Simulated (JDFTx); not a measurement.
# Sc (P-1) in JDFTx: convergence with rho ratio

Aim: find how far rho ratio must go before the results for Sc settle, at PBEsol. This setting moves, with any that are tied to it; all else stays.

Program: JDFTx 1.7.0 (patched build). These are calculated values, not measurements. Logs are shortened: lines on timing, memory, paths and dates and some standing lists are left out, and cuts for length are marked. The log counts tension as positive stress, the text compression.

### 1 The cell of the first run

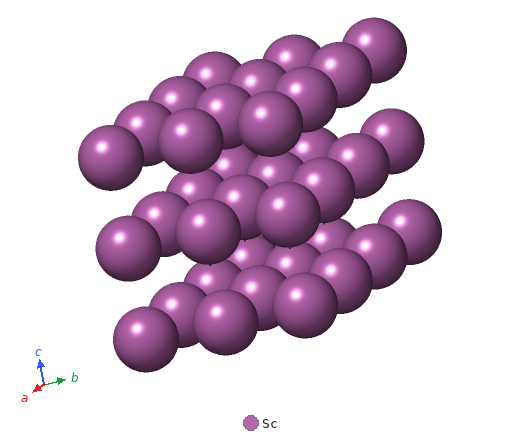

The structure, seen slightly off an axis (scandium pink).

This isn't the form of Sc at room conditions, which is hcp.

The cell isn't the ideal one: cell strained at random at fixed volume.

### 2 With rho ratio 4

File Sc.in:

```
include Sc.lattice
coords-type Lattice
include Sc.ionpos

ion-species pseudo/Sc.upf
elec-cutoff 40
elec-ex-corr gga-PBEsol
kpoint-folding 8 8 8
elec-smearing Fermi 0.0018374661
elec-n-bands 11
electronic-SCF nIterations 100 energyDiffThreshold 1e-09
electronic-minimize nIterations 30 energyDiffThreshold 1e-7
forces-output-coords Cartesian

dump-name run.$VAR
dump End Ecomponents EigStats BandEigs Kpoints Forces Stress
```

File Sc.lattice:

```
lattice \
   -0.0038890564     4.2914792119     4.2513735544 \
    4.3033145666    -0.0226124628     4.2819323155 \
    4.2348932528     4.2536166593     0.0174931947
```

File Sc.ionpos:

```
ion Sc     0.0054290000     0.0058470000    -0.0101910000 1
```

Potentials or basis: PseudoDojo-SR-PBEsol-0.4-stringent.

Launch:

```sh
$ jdftx -c 1 -i Sc.in -o Sc.out
```

Wall time 2.1 min (1 thread of Intel Xeon 6975P-C (Granite Rapids), shared host); peak memory 0.26 GiB.

Results (log left out):

```yaml
Free_energy: -1271.9401 eV
Pressure: 1.1 GPa
Band_gap_on_the_k_mesh: none (metal or under the smearing width)
```

### 3 With rho ratio 5

Edit Sc.in of step 2 so:

```diff
@@ -5,3 +5,3 @@
 ion-species pseudo/Sc.upf
-elec-cutoff 40
+elec-cutoff 40 200
 elec-ex-corr gga-PBEsol
```

Sc.lattice is that of step 2.

Sc.ionpos is that of step 2.

Potentials or basis: PseudoDojo-SR-PBEsol-0.4-stringent.

Launch:

```sh
$ jdftx -c 1 -i Sc.in -o Sc.out
```

Wall time 2.1 min (1 thread of Intel Xeon 6975P-C (Granite Rapids), shared host); peak memory 0.26 GiB.

It converged, with:

- Free energy: -1271.9401 eV
- Pressure: 1.1 GPa
- Band gap on the k mesh: none (metal or under the smearing width)

### 4 With rho ratio 6

Edit Sc.in of step 3 so:

```diff
@@ -5,3 +5,3 @@
 ion-species pseudo/Sc.upf
-elec-cutoff 40 200
+elec-cutoff 40 240
 elec-ex-corr gga-PBEsol
```

Sc.lattice is that of step 3.

Sc.ionpos is that of step 3.

Launch:

```sh
$ jdftx -c 1 -i Sc.in -o Sc.out
```

Run time: 2.2 min. Hardware: 1 thread of Intel Xeon 6975P-C (Granite Rapids), shared host; peak memory 0.27 GiB.

The run converged. Its results:

| Quantity | Value |
| --- | --- |
| Free energy | -1271.9401 eV |
| Pressure | 1.1 GPa |
| Band gap on the k mesh | none (metal or under the smearing width) |

### 5 With rho ratio 8

Edit Sc.in of step 4 so:

```diff
@@ -5,3 +5,3 @@
 ion-species pseudo/Sc.upf
-elec-cutoff 40 240
+elec-cutoff 40 320
 elec-ex-corr gga-PBEsol
```

Sc.lattice is that of step 4.

Sc.ionpos is that of step 4.

Launch:

```sh
$ jdftx -c 1 -i Sc.in -o Sc.out
```

Run time: 2.9 min. Hardware: 1 thread of Intel Xeon 6975P-C (Granite Rapids), shared host; peak memory 0.27 GiB.

It converged, with:

- Free energy: -1271.9401 eV
- Pressure: 1.1 GPa
- Band gap on the k mesh: none (metal or under the smearing width)

### 6 With rho ratio 10

Edit Sc.in of step 5 so:

```diff
@@ -5,3 +5,3 @@
 ion-species pseudo/Sc.upf
-elec-cutoff 40 320
+elec-cutoff 40 400
 elec-ex-corr gga-PBEsol
```

Sc.lattice is that of step 5.

Sc.ionpos is that of step 5.

Potentials or basis: PseudoDojo-SR-PBEsol-0.4-stringent.

Launch:

```sh
$ jdftx -c 1 -i Sc.in -o Sc.out
```

Log:

```text
*************** JDFTx 1.7.0 (patched build) ***************

Input parsed successfully to the following command list (including defaults):
[... the input with its defaults ...]

---------- Setting up symmetries ----------

Non-trivial transmission matrix:
[   1   0   0  ]
[   0   1   0  ]
[  -1  -1   1  ]
with reduced lattice vectors:
[     -4.255263      0.040106      4.251374  ]
[      0.021382     -4.304545      4.281932  ]
[      4.217400      4.236123      0.017493  ]

Found 2 point-group symmetries of the bravais lattice
Found 2 space-group symmetries with basis
Applied RMS atom displacement 0 bohrs to make symmetries exact.

---------- Initializing the Grid ----------
R =
[  -0.00388906      4.29148      4.25137  ]
[      4.30331   -0.0226125      4.28193  ]
[      4.23489      4.25362    0.0174932  ]
unit cell volume = 155.794
G =
[  -0.734574   0.726288   0.744973  ]
[   0.728289  -0.726108   0.738508  ]
[   0.742088   0.733622  -0.744794  ]
Minimum fftbox size, Smin = [  56  56  56  ]
Chosen fftbox size, S = [  56  56  56  ]

---------- Initializing tighter grid for wavefunction operations ----------
R =
[  -0.00388906      4.29148      4.25137  ]
[      4.30331   -0.0226125      4.28193  ]
[      4.23489      4.25362    0.0174932  ]
unit cell volume = 155.794
G =
[  -0.734574   0.726288   0.744973  ]
[   0.728289  -0.726108   0.738508  ]
[   0.742088   0.733622  -0.744794  ]
Minimum fftbox size, Smin = [  36  36  36  ]
Chosen fftbox size, S = [  36  36  36  ]

---------- Exchange Correlation functional ----------
Initalized PBEsol GGA exchange.
Initalized PBEsol GGA correlation.

---------- Setting up pseudopotentials ----------
Width of ionic core gaussian charges (only for fluid interactions / plotting) set to 0

Reading pseudopotential file 'pseudo/Sc.upf':
  'Sc' pseudopotential, 'PBESOL' functional
  Generated using ONCVPSP code by D. R. Hamann
  11 valence electrons, 4 orbitals, 6 projectors, 1001 radial grid points, with lMax = 2
    3S    l: 0   occupation:  2.0   eigenvalue: -2.016660
    3P    l: 1   occupation:  6.0   eigenvalue: -1.232879
    3D    l: 2   occupation:  1.0   eigenvalue: -0.119303
    4S    l: 0   occupation:  2.0   eigenvalue: -0.153917
  Core radius for overlap checks: 1.60 bohrs.

Initialized 1 species with 1 total atoms.

Folded 1 k-points by 8x8x8 to 512 k-points.

---------- Setting up k-points, bands, fillings ----------
Reduced to 260 k-points under symmetry.
Computing the number of bands and number of electrons
Calculating initial fillings.
nElectrons:  11.000000   nBands: 11   nStates: 260

----- Setting up reduced wavefunction bases (one per k-point) -----
average nbasis = 1882.619 , ideal nbasis = 1882.504

---------- Setting up ewald sum ----------
Optimum gaussian width for ewald sums = 2.177104 bohr.
Real space sum over 2197 unit cells with max indices [  6  6  6  ]
Reciprocal space sum over 2197 terms with max indices [  6  6  6  ]

---------- Allocating electronic variables ----------
Initializing wave functions:  linear combination of atomic orbitals
Note: number of bands (11) exceeds available atomic orbitals (10)
Sc pseudo-atom occupations:   s ( 2 2 )  p ( 6 )  d ( 1 )
	FillingsUpdate:  mu: +0.412681687  nElectrons: 11.000000
LCAOMinimize: Iter:   0  F: -46.7094234725060673  |grad|_K:  2.749e-04  alpha:  1.000e+00
	FillingsUpdate:  mu: +0.407273101  nElectrons: 11.000000
LCAOMinimize: Iter:   1  F: -46.7102690296556702  |grad|_K:  1.741e-06  alpha:  7.197e-01  linmin: -6.193e-02  cgtest:  5.632e-01
LCAOMinimize: Encountered beta<0, resetting CG.
	FillingsUpdate:  mu: +0.407251325  nElectrons: 11.000000
LCAOMinimize: Iter:   2  F: -46.7102690690039068  |grad|_K:  2.293e-07  alpha:  8.248e-01  linmin: -1.444e-04  cgtest:  6.241e-04
	FillingsUpdate:  mu: +0.407253942  nElectrons: 11.000000
LCAOMinimize: Iter:   3  F: -46.7102690697331937  |grad|_K:  1.208e-08  alpha:  8.800e-01  linmin: -6.974e-03  cgtest:  3.912e-02
LCAOMinimize: Converged (|Delta F|<1.000000e-06 for 2 iters).

-------- Electronic minimization -----------
Will mix electronic density at each iteration.
	FillingsUpdate:  mu: +0.407253942  nElectrons: 11.000000
	FillingsUpdate:  mu: +0.384118926  nElectrons: 11.000000
SCF: Cycle:  0   F: -46.733840470214346   dF: -2.357e-02   |Residual|: 8.475e-02   |deigs|: 5.347e-02
	FillingsUpdate:  mu: +0.371839974  nElectrons: 11.000000
SCF: Cycle:  1   F: -46.741963679999500   dF: -8.123e-03   |Residual|: 2.546e-02   |deigs|: 2.769e-02
	FillingsUpdate:  mu: +0.366704355  nElectrons: 11.000000
SCF: Cycle:  2   F: -46.742917508703258   dF: -9.538e-04   |Residual|: 8.926e-03   |deigs|: 1.149e-02
	FillingsUpdate:  mu: +0.367985861  nElectrons: 11.000000
SCF: Cycle:  3   F: -46.742897390619362   dF: +2.012e-05   |Residual|: 5.690e-03   |deigs|: 3.336e-03
	FillingsUpdate:  mu: +0.367211666  nElectrons: 11.000000
SCF: Cycle:  4   F: -46.742931455831574   dF: -3.407e-05   |Residual|: 1.689e-03   |deigs|: 1.782e-03
	FillingsUpdate:  mu: +0.367103376  nElectrons: 11.000000
SCF: Cycle:  5   F: -46.742934553609246   dF: -3.098e-06   |Residual|: 8.119e-04   |deigs|: 2.847e-04
	FillingsUpdate:  mu: +0.366924779  nElectrons: 11.000000
SCF: Cycle:  6   F: -46.742935809525790   dF: -1.256e-06   |Residual|: 1.977e-04   |deigs|: 4.064e-04
	FillingsUpdate:  mu: +0.366947730  nElectrons: 11.000000
SCF: Cycle:  7   F: -46.742936043774478   dF: -2.342e-07   |Residual|: 1.698e-04   |deigs|: 8.073e-05
	FillingsUpdate:  mu: +0.366956397  nElectrons: 11.000000
SCF: Cycle:  8   F: -46.742936110427358   dF: -6.665e-08   |Residual|: 1.899e-04   |deigs|: 5.736e-05
	FillingsUpdate:  mu: +0.366965041  nElectrons: 11.000000
SCF: Cycle:  9   F: -46.742936137708284   dF: -2.728e-08   |Residual|: 1.624e-04   |deigs|: 5.340e-05
	FillingsUpdate:  mu: +0.367004050  nElectrons: 11.000000
SCF: Cycle: 10   F: -46.742936152576512   dF: -1.487e-08   |Residual|: 8.368e-05   |deigs|: 1.106e-04
	FillingsUpdate:  mu: +0.367001385  nElectrons: 11.000000
SCF: Cycle: 11   F: -46.742936155349291   dF: -2.773e-09   |Residual|: 7.487e-05   |deigs|: 4.884e-05
	FillingsUpdate:  mu: +0.366986350  nElectrons: 11.000000
SCF: Cycle: 12   F: -46.742936161232308   dF: -5.883e-09   |Residual|: 1.733e-05   |deigs|: 5.420e-05
	FillingsUpdate:  mu: +0.366991745  nElectrons: 11.000000
SCF: Cycle: 13   F: -46.742936161256566   dF: -2.426e-11   |Residual|: 1.560e-05   |deigs|: 4.243e-05
	FillingsUpdate:  mu: +0.366988531  nElectrons: 11.000000
SCF: Cycle: 14   F: -46.742936161510237   dF: -2.537e-10   |Residual|: 1.086e-05   |deigs|: 1.017e-04
SCF: Converged (|Delta E|<1.000000e-09 for 2 iters).

Setting wave functions to eigenvectors of Hamiltonian

# Stress tensor in Cartesian coordinates [Eh/a0^3]:
[ -3.70542e-05 -1.07312e-05  9.70909e-06  ]
[ -1.07312e-05 -2.73437e-05  6.28884e-07  ]
[  9.70909e-06  6.28884e-07 -4.79013e-05  ]

# Ionic positions in lattice coordinates:
ion Sc   0.005429000000000   0.005847000000000  -0.010191000000000 1

# Forces in Cartesian coordinates:
force Sc   0.000000000000000   0.000000000000000   0.000000000000000 1

# Energy components:
   Eewald =      -32.4739499835772136
       EH =       10.1823570175419764
     Eloc =      -38.0566189389753902
      Enl =        2.2449690572778218
      Exc =       -8.0233330172947426
 Exc_core =        1.5817151181370912
       KE =       17.8025079852248140
-------------------------------------
     Etot =      -46.7423527616656358
       TS =        0.0005833998446026
-------------------------------------
        F =      -46.7429361615102366

IonicMinimize: Iter:   0  F: -46.742936161510237  |grad|_K:  0.000e+00
IonicMinimize: Converged (|grad|_K<1.000000e-04).

#--- Lowdin population analysis ---
# oxidation-state Sc +0.114

Dumping 'run.eigStats' ...
	eMin: -1.436093 at state 0 ( [ +0.000000 +0.000000 +0.000000 ] spin 0 )
	HOMO: +0.366912 at state 66 ( [ +0.125000 +0.500000 +0.000000 ] spin 0 )
	mu  : +0.366989
	LUMO: +0.366990 at state 131 ( [ +0.250000 +0.500000 +0.125000 ] spin 0 )
	eMax: +0.856739 at state 35 ( [ +0.125000 +0.000000 +0.125000 ] spin 0 )
	HOMO-LUMO gap: +0.000078
	Optical gap  : +0.008830 at state 141 ( [ +0.250000 -0.375000 +0.375000 ] spin 0 )
Done!
```

Wall time 2.4 min (1 thread of Intel Xeon 6975P-C (Granite Rapids), shared host); peak memory 0.28 GiB.

What came out:

| Item | Value |
| --- | --- |
| Free energy | -1271.9401 eV |
| Pressure | 1.1 GPa |
| Band gap on the k mesh | none (metal or under the smearing width) |

### 7 The series at a glance

```csv
rho ratio,"energy less the tightest run, at zero smearing (meV/atom)",SCF cycles,CPU time (s),peak memory (GiB)
4,0.00,15,130,0.26
5,0.00,15,130,0.26
6,0.00,15,130,0.27
8,0.00,15,180,0.27
10,0.00,15,140,0.28
```

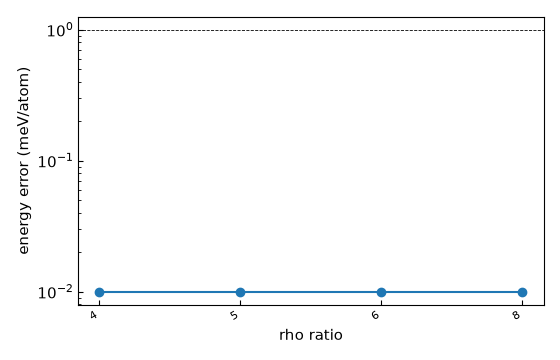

Size of the energy error against the tightest run, which is left out; errors under 0.01 meV/atom are drawn at 0.01, and the dashed line marks 1 meV/atom.

Against the tightest run, the energy stays within 1 meV/atom from 4 on. The tightest run that finished is the yardstick and may itself not be fully converged.
